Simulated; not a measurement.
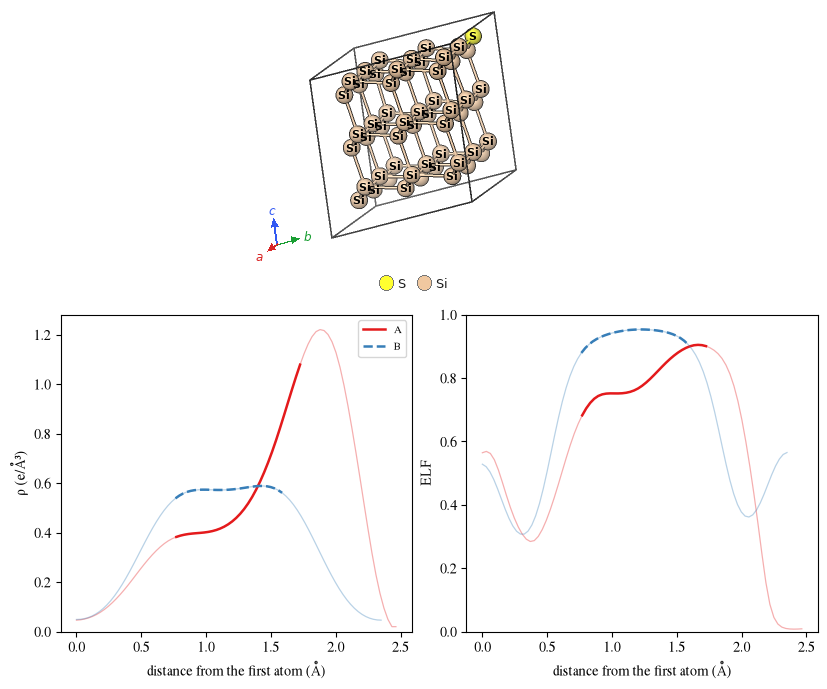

Si53S (cell with a defect). Valence electron density and electron localisation function along straight lines between neighbouring atoms. Thin, pale parts lie inside the atomic spheres. The structure is drawn too.

These are results of an electronic-structure code, DFT PBE, scalar-relativistic, plane waves, PAW, not measurements.

Core electrons are frozen (PAW), and the valence fields are smoothed inside the atomic spheres.

### Which curve belongs to which contact (Si–S and Si–Si)? The first atom named is at distance zero.

Curve A: Si–S (2.46 Å): ρ at the midpoint is about 0.46 e/Å³; the ELF peaks at about 0.90 between the atoms: localised, covalent bonding. Curve B: Si–Si (2.35 Å): the density is about 0.57 e/Å³ at the midpoint; the ELF peaks at about 0.95 between the atoms, as expected for a covalent bond.

Time and hardware: a run of the PBE relaxation behind this (54 atoms in its input) took 84 s on 4 threads of Intel Xeon Platinum 8488C (Sapphire Rapids), with a peak memory of 4.7 GiB. The host was shared with other jobs. The program was a development build.
